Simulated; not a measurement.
**Single-point calculation, with input and output: WO₃**

WO₃ (P4/nmm, 8 atoms in the cell), computed with DFT, PBEsol, plane waves, PAW, no spin polarisation.

The structure derives from an entry of the Crystallography Open Database. Some settings of this run were made unusual or wrong on purpose.

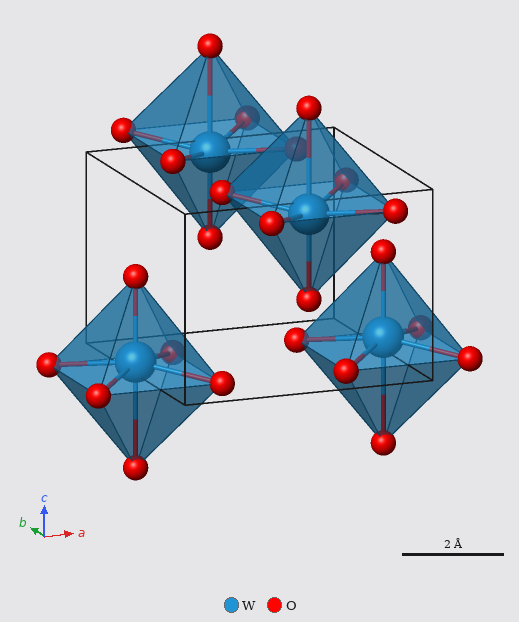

*The structure (polyhedral view of the cell of the calculation, seen slightly off an axis; polyhedra are completed across the faces of the cell).*

The input
```yaml
crystal:
  lattice:
    - [5.3146504725, 0.0, 0.0]
    - [0.0, 5.3146504725, 0.0]
    - [0.0, 0.0, 3.9329314686]
  atoms:
    - { symbol: W, position: [0.5, 0.0, 0.9355848675] }
    - { symbol: W, position: [0.0, 0.5, 0.0644151325] }
    - { symbol: O, position: [0.25, 0.75, 0.0] }
    - { symbol: O, position: [0.75, 0.75, 0.0] }
    - { symbol: O, position: [0.75, 0.25, 0.0] }
    - { symbol: O, position: [0.25, 0.25, 0.0] }
    - { symbol: O, position: [0.5, 0.0, 0.4894192512] }
    - { symbol: O, position: [0.0, 0.5, 0.5105807488] }
basis:
  ecutwfc: "120 eV"
kpoints:
  mp_grid: { grid: [8, 8, 10] }
hamiltonian:
  xc: pbesol
scf:
  occupations: { method: gaussian, width: 0.02 }
  max_iter: 100
output:
  forces: true
  eigenvalues: true
  stress: true
```

Launch command:
```bash
dft run input.yaml --threads 4 --pin off --max-ram 10240MiB --backend cpu --events-out ev --progress --plain --runs-dir out
```

Output
```
Warning: basis.ecutwfc = 120 eV is below the records' recommended 420 eV, and the density's cutoff is lower with it unless basis.ecutrho_ratio is high enough to keep the records' density cutoff: compare with a run at a higher cutoff
Engine: dft, aarch64-unknown-linux-gnu
Pseudopotentials: kind: paw
Pseudopotential: W, paw, valence charge 14, recommended cutoff 420 eV (normal), W.paw
Pseudopotential: O, paw, valence charge 6, recommended cutoff 420 eV (normal), O.paw
Functional definition: PBEsol
  exchange = pbesol_x
  correlation = pbesol_c
Crystal: 8 atoms, lattice volume = 111.088 Å³
Basis set: ecut = 120 eV, 339 PW (Γ), exchange–correlation on 40×40×30 points (8 copies of the dense FFT grid, shifted against one another)
Bands: 40, of which v1, the nominal top of the filled ones, is band 32 counted from 1 (31 counted from 0)
Symmetry: 16 space group operations
Space group: P4/nmm (ITA 129), of the structure as read, at distance tolerance 4.8e-5 Å
k-points: 90 of 640
Non-local potential: W, projectors of the file, l = 0: 3, l = 1: 2, l = 2: 2, l = 3: 1
Non-local potential: O, projectors of the file, l = 0: 2, l = 1: 2, l = 2: 1
PAW form: soft (Blöchl's): semilocal exchange-correlation on the pseudo side does not see the compensation charge
PAW frozen core: W, regenerated for the run's functional, and the local potential with it (the file was generated under x = pbe(κ = 0.804, μ = 0.2195149727645171), c = pbe(β = 0.06672455060314922))
PAW frozen core: O, regenerated for the run's functional, and the local potential with it (the file was generated under x = pbe(κ = 0.804, μ = 0.2195149727645171), c = pbe(β = 0.06672455060314922))
PAW one-centre angular grid: W, 590 points (default); XC on 64 Gauss nodes
PAW one-centre angular grid: O, 110 points (default); XC on 64 Gauss nodes
Initial density: superposition of atomic densities (neutral atoms: chi_scale 0, normalization atom), corrected by the library's trained network
Initial wavefunctions: pseudopotential atomic-orbital guess
Functional: x = pbesol(κ = 0.804, μ = 0.12345679012345678), c = pbesol(β = 0.046)
SCF iter   1: F=—  HF=-23644.969315 eV  |F-HF|=—  |Δ(HF+E_count)|=         —  Δρ=4.74e-1  dr2=1.36e2  ethr=1.77e-3  ⟨swp⟩=6.0  Hψ=14414  notcnv=0  defer=2
preconditioner: auto → LDOS  [metal: Δε(μ)=0.001 eV  Ē_g=12.142 eV  σ=0.020 eV  W_gap=0.02  n_scr=30 (ndim 8)  ℏωp=24.4 eV  f_vac=0.167  D(μ)=3.61/eV (n_scr^D=30)  β→1.0]
SCF iter   2: F=—  HF=-23574.619775 eV  |F-HF|=—  |Δ(HF+E_count)|=    7.03e1  Δρ=9.51e-2  dr2=7.68e0  ethr=1.77e-3  ⟨swp⟩=4.1  Hψ=11383  notcnv=0  defer=215
preconditioner: auto → none  [metal: Δε(μ)=0.006 eV  Ē_g=14.090 eV  σ=0.020 eV  W_gap=0.16  n_scr=30 (ndim 8)  ℏωp=24.4 eV  f_vac=0.190  D(μ)=0.39/eV (n_scr^D=0)  β→0.5]
SCF iter   3: F=—  HF=-23573.856938 eV  |F-HF|=—  |Δ(HF+E_count)|=   7.63e-1  Δρ=3.19e-2  dr2=1.17e0  ethr=1.77e-3  ⟨swp⟩=2.7  Hψ=7158  notcnv=0  defer=227
SCF iter   4: F=—  HF=-23573.678952 eV  |F-HF|=—  |Δ(HF+E_count)|=   1.78e-1  Δρ=1.17e-2  dr2=1.63e-1  ethr=1.77e-3  ⟨swp⟩=2.2  Hψ=6035  notcnv=0  defer=166
automatic band count: iteration 4 solves 39 bands in place of 40: the levels show a gap, and the empty bands left out lie too high to hold charge; the band table lists the bands solved (type scf.n_extra_bands for more)
SCF iter   5: F=—  HF=-23573.679988 eV  |F-HF|=—  |Δ(HF+E_count)|=   1.04e-3  Δρ=5.02e-3  dr2=3.01e-2  ethr=2.55e-4  ⟨swp⟩=2.1  Hψ=5031  notcnv=0  defer=164
SCF iter   6: F=—  HF=-23573.681344 eV  |F-HF|=—  |Δ(HF+E_count)|=   1.36e-3  Δρ=1.18e-3  dr2=1.70e-3  ethr=4.70e-5  ⟨swp⟩=2.2  Hψ=5425  notcnv=0  defer=75
automatic band count: iteration 6 solves 38 bands in place of 39: the levels show a gap, and the empty bands left out lie too high to hold charge; the band table lists the bands solved (type scf.n_extra_bands for more)
SCF iter   7: F=—  HF=-23573.681321 eV  |F-HF|=—  |Δ(HF+E_count)|=   2.35e-5  Δρ=1.36e-4  dr2=9.59e-6  ethr=2.66e-6  ⟨swp⟩=6.0  Hψ=8964  notcnv=0  defer=194
automatic band count: iteration 7 solves 40 bands in place of 38: the levels no longer show a gap clear of their residuals, so the SCF keeps every band
SCF iter   8: F=—  HF=-23573.668846 eV  |F-HF|=—  |Δ(HF+E_count)|=   1.25e-2  Δρ=6.82e-5  dr2=2.87e-6  ethr=1.50e-8  ⟨swp⟩=2.3  Hψ=7273  notcnv=0  defer=194
SCF iter   9: F=—  HF=-23573.668848 eV  |F-HF|=—  |Δ(HF+E_count)|=   1.25e-6  Δρ=1.09e-5  dr2=1.66e-7  ethr=4.49e-9  ⟨swp⟩=2.1  Hψ=4976  notcnv=0  defer=194
SCF iter  10: F=-23573.668848 eV  HF=-23573.668848 eV  |F-HF|=8.37e-10  |Δ(HF+E_count)|=   3.04e-8  Δρ=1.94e-6  dr2=2.64e-9  ethr=1.56e-10  ⟨swp⟩=8.9  Hψ=12723  notcnv=0
SCF 1 converged in 10 iterations: F = -23573.668848 eV  dr2 = 2.64e-9
  greatest PAW one-centre occupation: 1.126 electrons in one spin orbital (limit 2), on the W atom at site 1 (counted from 0), in its partial waves of l = 1
```

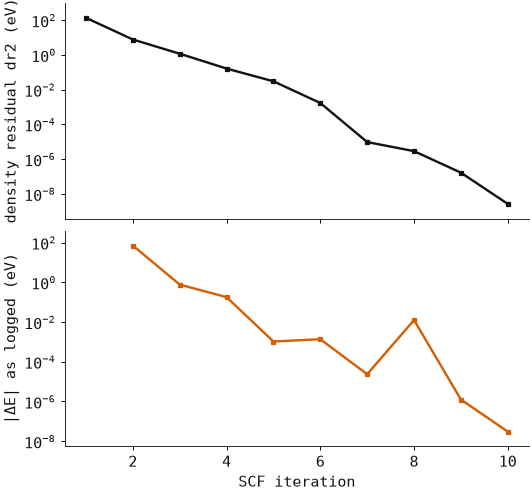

*Convergence of the self-consistent field: density residual dr2 and size of the energy change against the SCF iteration.*

The residual falls at every step.

```
SCF converged after 10 iterations
Free energy (F): -23573.668848 eV
Harris-Foulkes:  -23573.668848 eV  (|F-HF|=8.37e-10)
Internal energy: -23573.668573 eV  (E = F + TS)
E sigma→0 (E₀):  -23573.668710 eV
Entropy (-TS):   -0.000275 eV (-0.034 meV/atom)
Fermi energy:    8.108761 eV
--- Per-component energies (eV) ---
  E_band       = -787.122992
  E_kinetic    = 1946.128473
  E_local      = -4690.254226  (includes V_loc(G=0)·N_el)
  E_nonlocal   = 77.283673
  E_hartree    = 1620.414648
  E_xc         = -990.646703
  E_vxc        = -1077.100026  (∫ρ·V_xc dr)
  E_paw        = -17625.063052  (= ΣΔE_a)
  E_vpaw       = -284.152310  (= ΣTr[D̂ρ^β])
  E_aug_tail   = 0.139480  (compensation charges beyond the density's cutoff)
  E_ewald      = -3912.326179
  E_core_change = 0.655312  (= ΣΔE_core)
  E_smearing   = -0.000275  (= −TS)
  E_closure    = -0.000000  (closes the sum)
  Σ components = -23573.668848   (vs F -23573.668848, Δ=0.00e0)
--- Forces (eV/Å), atoms counted from 1 ---
  atom   1  W      0.00000000     0.00000000    -6.03009035
  atom   2  W      0.00000000     0.00000000     6.03009035
  atom   3  O      0.00000000     0.00000000     0.00000000
  atom   4  O      0.00000000     0.00000000     0.00000000
  atom   5  O      0.00000000    -0.00000000     0.00000000
  atom   6  O      0.00000000     0.00000000     0.00000000
  atom   7  O      0.00000000     0.00000000     8.24660067
  atom   8  O      0.00000000     0.00000000    -8.24660067
  max |Σ_I F_I| component: 4.56e-29 eV/Å
--- Stress (GPa, compression-positive) ---
      -28.110575       0.000000       0.000000
        0.000000     -28.110575       0.000000
        0.000000       0.000000     -24.525641
  P = ⅓ Tr σ = -26.9156 GPa (-269.156 kbar)
--- Band table (eV; the first three rows and the last of 90) ---
  k-point 0: bands = ["-78.3739", "-78.2432", "-35.4877", "-35.1529", "-35.1529", "-34.7595", "-34.2777", "-34.2777", "-18.1505", "-17.3087", "-17.2839", "-17.1888", "-15.9277", "-15.9277", "-0.1485", "0.9985", "1.7199", "2.4389", "2.4389", "4.4000", "4.5026", "4.5026", "4.7503", "4.7503", "4.8098", "5.0169", "5.0169", "5.0871", "5.7241", "5.7241", "6.2615", "7.5784", "7.9888", "8.3514", "8.3514", "10.3121", "10.4453", "11.9411", "12.0497", "13.1442"]
  k-point 1: bands = ["-78.3022", "-78.2064", "-34.9604", "-34.9604", "-34.9459", "-34.2199", "-34.2199", "-33.7622", "-18.1139", "-17.2993", "-17.1709", "-16.9849", "-15.7587", "-15.7587", "-0.1182", "1.2245", "1.7826", "2.5484", "2.5484", "4.1106", "4.1931", "4.3340", "4.3340", "5.0409", "5.0530", "5.0530", "5.6497", "5.6497", "5.8906", "5.8906", "6.2740", "7.6192", "8.3149", "8.8583", "8.8583", "10.5532", "11.7242", "12.2149", "12.8244", "13.5111"]
  k-point 2: bands = ["-78.2816", "-78.1761", "-34.7070", "-34.7070", "-34.4651", "-34.1329", "-33.8641", "-33.8641", "-17.7373", "-17.2742", "-16.8929", "-16.7680", "-15.7662", "-15.7662", "-0.1408", "1.1993", "1.8076", "2.3802", "2.3802", "2.4788", "2.7460", "4.1443", "4.1443", "4.7773", "4.7773", "5.5143", "5.8987", "5.8987", "6.2156", "6.5032", "6.5032", "7.9056", "8.3189", "10.4937", "10.4937", "11.1357", "12.1649", "13.3982", "13.3982", "13.5360"]
  k-point 89: bands = ["-78.0955", "-78.0955", "-34.0038", "-34.0038", "-33.3262", "-33.3262", "-32.9854", "-32.9854", "-17.1237", "-17.1237", "-15.6972", "-15.6972", "-15.4375", "-15.4375", "0.0428", "0.0428", "1.5009", "1.5009", "2.0383", "2.0383", "3.5803", "3.5803", "4.0310", "4.0310", "5.0212", "5.0212", "5.8942", "5.8942", "6.4881", "6.4881", "8.5343", "8.5343", "13.0279", "13.0279", "13.7920", "13.7920", "14.0864", "14.0864", "14.0957", "14.0957"]
```

What the run reported

- outcome: converged
- space group (tolerance 0.01 Å): P4/nmm (129)
- electrons treated: 64
- free energy: −23573.6688 eV
- Fermi energy: 8.109 eV
- gap on the k-point mesh: none (metallic)
- pressure: −26.92 GPa
- largest force (length of the vector): 8.247 eV/Å
- hardware: 4 threads of Arm Neoverse V2, 24 GiB of memory available, shared host
- wall time: 1.4 s (CPU time 5 s)
- peak memory: 0.34 GiB

A setting was made wrong on purpose: a cutoff far too low (`basis.ecutwfc`). The plane-wave basis is far from complete, so energies, forces and above all the stress are wrong. The run converged all the same; its numbers are those of the faulty input and shouldn't be used. The program warns: the cutoff is below the recommended one.
